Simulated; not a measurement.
System: ZnH₂O₂, space group P-3m1 (No. 164).

The given structure:
```xyz
5
Lattice="3.1745 0.0000 0.0000 -1.5872 2.7492 0.0000 0.0000 0.0000 4.5244" Properties=species:S:1:pos:R:3 pbc="T T T"
Zn    0.0000    0.0000    0.0000
H     1.5872    0.9164    2.5272
H     0.0000    1.8328    1.9972
O     1.5872    0.9164    3.4919
O     0.0000    1.8328    1.0325
```

Computed with an electronic-structure code: Born effective charges by linear response at the zone centre, in units of the proton charge, Cartesian axes of the given cell; DFT, r2SCAN, plane waves, PAW. Level: r2SCAN, no spin polarisation.

```
            setting   value
periodic directions       3
         potentials     PAW
        wave cutoff  500 eV
             k mesh   9×9×6
```

Predict the mean Born effective charge of each atom. The cases: Zn; H 1; H 2; O 1; O 2.

The largest in size is that of Zn, 2.28 e, and the charges add up to 0.00 e. Zn is the most anisotropic: its diagonal components run from 1.98 to 2.43 e.

```csv
atom,mean Born effective charge (e),Born charge xx (e),Born charge zz (e)
Zn,2.28,2.426,1.980
H 1,0.40,0.398,0.417
H 2,0.40,0.398,0.417
O 1,-1.54,-1.610,-1.407
O 2,-1.54,-1.610,-1.407
```

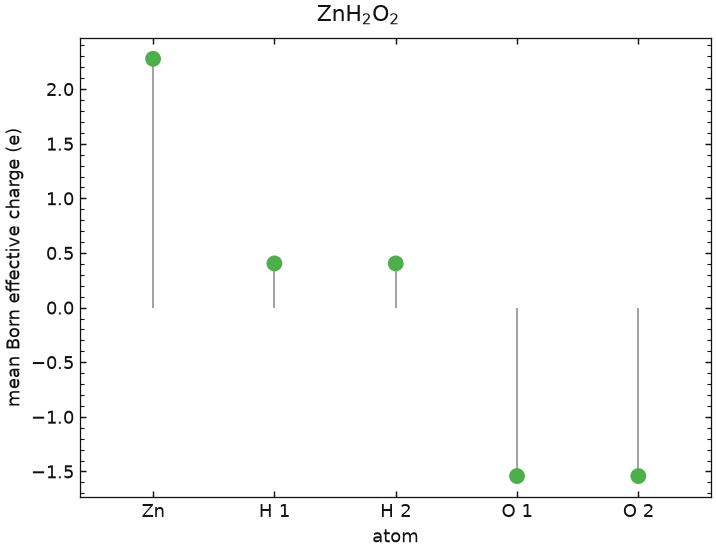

Time and hardware: the run behind this (5 atoms in its input) took 74 s of wall time on 4 threads of Arm Neoverse V1, with a peak memory of 1.2 GiB. The command was `dft run input.yaml --threads 4 --pin off --max-ram 5529MiB --backend cpu --events-out ev --progress --plain --runs-dir out`. The host was shared, so the time is rough. The program was a development build.
